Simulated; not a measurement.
# Rb2NaYF6: what the fields show

Input

```
crystal:
  lattice:
    - [0.0, 4.4475, 4.4475]
    - [4.4475, 0.0, 4.4475]
    - [4.4475, 4.4475, 0.0]
  atoms:
    - { symbol: Rb, position: [0.25, 0.25, 0.25] }
    - { symbol: Rb, position: [0.75, 0.75, 0.75] }
    - { symbol: Na, position: [0.5, 0.5, 0.5] }
    - { symbol: "Y", position: [0.0, 0.0, 0.0] }
    - { symbol: F, position: [0.756, 0.244, 0.244] }
    - { symbol: F, position: [0.244, 0.756, 0.244] }
    - { symbol: F, position: [0.244, 0.756, 0.756] }
    - { symbol: F, position: [0.756, 0.244, 0.756] }
    - { symbol: F, position: [0.244, 0.244, 0.756] }
    - { symbol: F, position: [0.756, 0.756, 0.244] }
basis:
  ecutwfc: 420
kpoints:
  mp_grid: { grid: [6, 6, 6] }
hamiltonian:
  xc: pbe
scf:
  occupations: { method: gaussian, width: 0.02 }
output:
  forces: true
  stress: true
  eigenvalues: true
  write_density: true
  write_potential: true
  elf: true
  volumetric_format: npy
relax:
  adjacent_minimum: "off"
  f_tol: 0.005
  max_steps: 80
  cell: { stress_tol: 0.05 }
```

Launched as:

```sh
dft run input.yaml --threads 2 --pin off --max-ram 5120MiB --backend cpu --events-out ev --progress --plain --runs-dir out
```

Below, planes, directions and counts refer to the conventional cell (a = 9.00 Å, b = 9.00 Å, c = 9.00 Å, α = 90.00°, β = 90.00°, γ = 90.00°).

The fields are those of the relaxed geometry.

Space group Fm-3m.

These are results of DFT PBE, scalar-relativistic, plane waves, PAW, not measurements.

The density is the valence pseudo-density of a PAW calculation; it isn't the true density close to the nuclei.

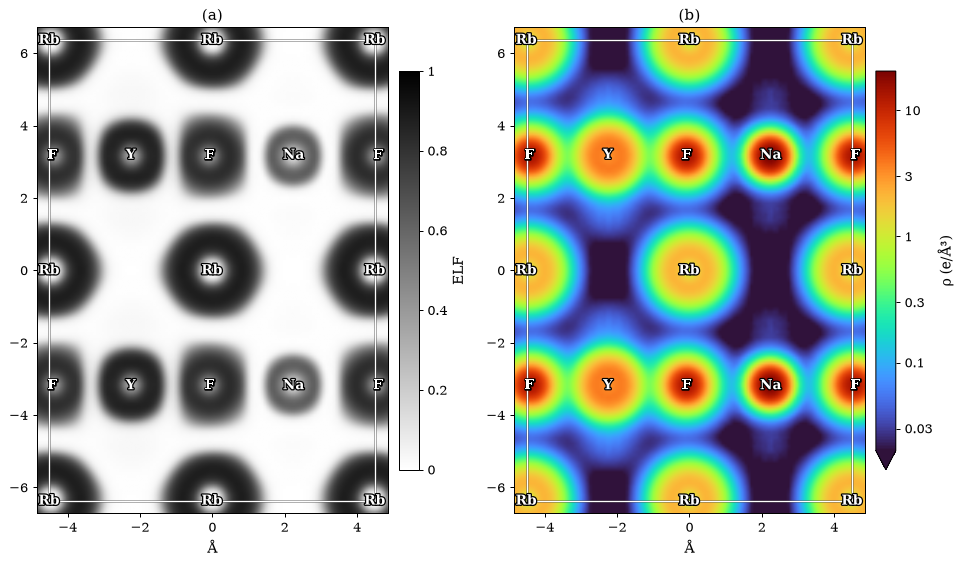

Figure 1. (a) electron localisation function; (b) valence electron density on the (011) plane of the conventional cell.

Describe what can be read from this map.

Answer. The section cuts through Rb, Na, Y and F sites.
Y–F (2.18 Å): ρ at the midpoint is about 0.5 e/Å³; the ELF peaks at about 0.80 in the valence shell of F, 0.6 Å from its nucleus, and drops to about 0.15 between the two atoms: a largely ionic contact.
Na–F (2.33 Å): the density is about 0.14 e/Å³ at the midpoint; the ELF is about 0.05 at the midpoint: a largely ionic contact.
Rb–F (3.18 Å): ρ is about 0.05 e/Å³ halfway; the ELF is about 0 at the midpoint; an ionic contact with no shared pair.
Between the atoms the lowest density in this plane is 0.008 e/Å³.
The features right at Rb, Na and Y lie inside the PAW spheres, where the map follows smoothed inner orbitals and isn't to be read closely.

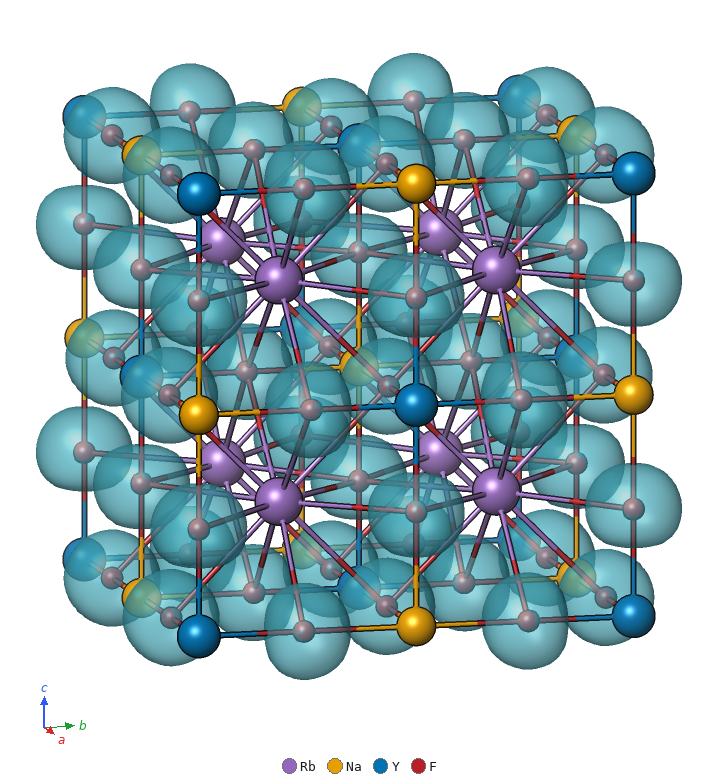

Figure 2. Isosurface of the ELF at 0.6 (cyan), seen slightly off an axis. Core shells and regions of very low density are left out. Sticks mark near contacts.

Describe the localisation domains.

Answer. The ELF exceeds this value in 24 regions wrapped around F (the valence shell of each), counted in one cell of 40 atoms. Regions shared between cells count once.

Does the calculation make it a metal, or give it a gap?

Answer. It is gapped, with a Kohn–Sham gap of 6.5 eV on the k-point mesh (the band edges may lie off the mesh, which would make the gap smaller).

Timing: the PBE cell relaxation behind this (10 atoms in its input) took 37 s (wall time) on 2 threads of Arm Neoverse V1, with a peak memory of 0.54 GiB. The host was shared with other jobs. The program was a development build.
